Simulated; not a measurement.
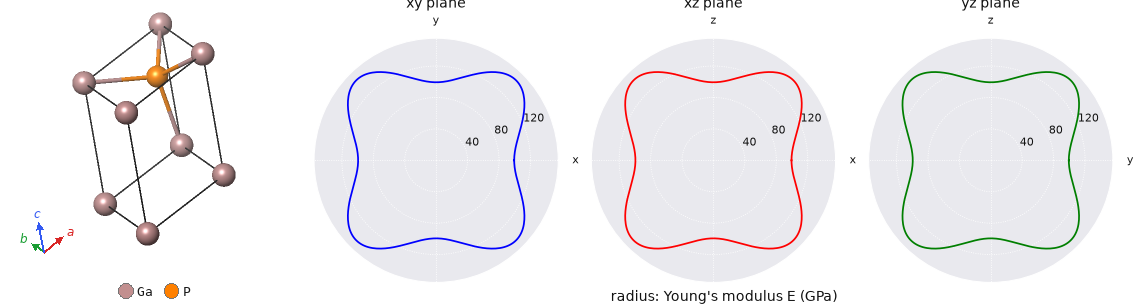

Plotted: Young's modulus as a function of direction in the xy, xz and yz planes for GaP, space group F-43m (No. 216). The cell is drawn beside the plot.

Starting cell:
```
CELL_PARAMETERS angstrom
0.00000 2.68971 2.68971
2.68971 0.00000 2.68971
2.68971 2.68971 0.00000
ATOMIC_POSITIONS crystal
Ga 0.00000 0.00000 0.00000
P 0.75000 0.75000 0.75000
```

Calculation: elastic stress-strain coefficients at zero temperature from small strains of the given cell, Voigt order xx yy zz yz xz xy, Cartesian axes of the cell vectors; plane waves with PAW datasets, Γ-centred k mesh. Level: PBEsol, no spin polarisation.

```json
{"setting": "wave cutoff", "value": "420 eV"}
{"setting": "k mesh", "value": "10×10×10"}
{"setting": "occupations", "value": "fixed"}
{"setting": "ions", "value": "relaxed"}
{"setting": "strain amplitude", "value": "0.002"}
```

This calculation gives: bulk modulus 98.0 GPa, shear modulus 54.3 GPa, least Young's modulus over all directions 99.3 GPa and largest 169.2 GPa.

Now the cell is compressed by 9.4 % in volume, to 17.62 Å³/atom. What happens?

The bulk modulus rises from 98.0 to 146.1 GPa (+49 %), the shear modulus hardly changes (54.3 and 54.9 GPa), the least Young's modulus over all directions hardly changes (99.3 and 99.5 GPa) and the largest rises from 169.2 to 187.5 GPa (+11 %). The shift of the bulk modulus amounts to a pressure derivative K′ = −d ln K/d ln V of 4.03.

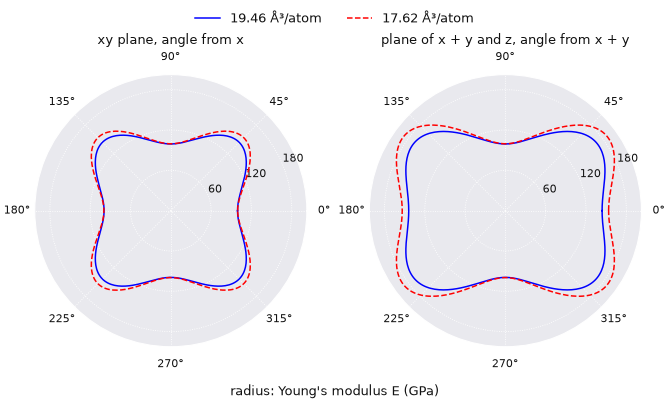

The two results together.

Of two timed runs behind this (PBEsol elastic-constant; inputs of 2 atoms), the shorter took 53 s of wall time and the longer 58 s, on one thread of Intel Xeon 6975P-C (Granite Rapids). Launch command: `dft run input.yaml --threads 1 --pin off --max-ram 3072MiB --backend cpu --events-out ev --progress --plain --runs-dir out`. The hosts were shared, and the program was a development build.
